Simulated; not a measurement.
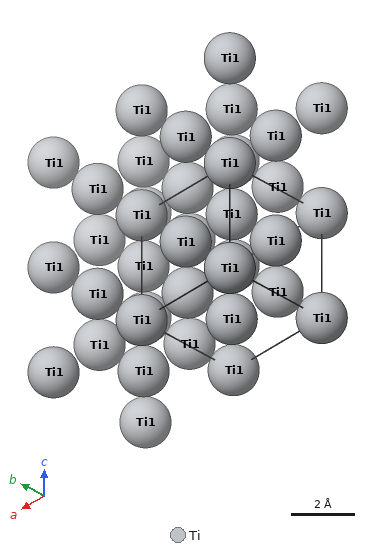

Reference structure: crystalline Ti (set up in Fm-3m). A spheres-only model of the conventional cell (4 times the calculation's cell), repeated 2 × 1 × 2 with one cell outlined, seen from a free direction. Lengths and directions refer to the drawn axes.

Method: DFT PBEsol, scalar-relativistic, plane waves, PAW. (plane-wave cutoff 420 eV; k-point mesh 18 × 18 × 18; occupations gaussian; smearing width 0.1 eV; no spin polarisation)

The variant: All lengths are scaled by +2.0 % (volume +6.0 %), the atoms keeping their fractional coordinates. No relaxation follows.

Question: What is the effect?

Answer: Near-neighbour distances before and after: Ti–Ti 2.868 → 2.924 Å. The space group stays Fm-3m (No. 225). The energy rises by 19.9 meV per atom. Pressure: 0.0 GPa before, −6.0 GPa after. All forces vanish by symmetry.

The changed structure in the same view:

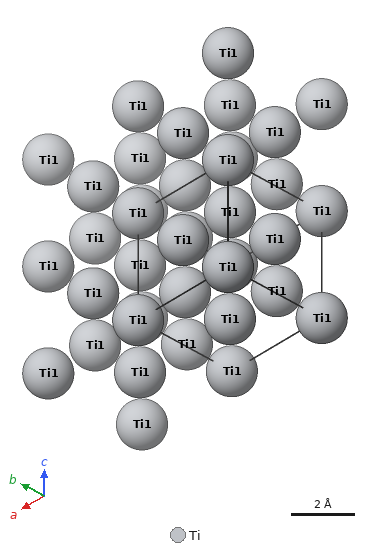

Time and hardware: of two timed runs behind this (PBEsol single point), the shorter took 1.5 s of wall time and the longer 7.3 s, on one thread of Arm Neoverse V2. The hosts were shared, so the times are rough. The program was a development build.
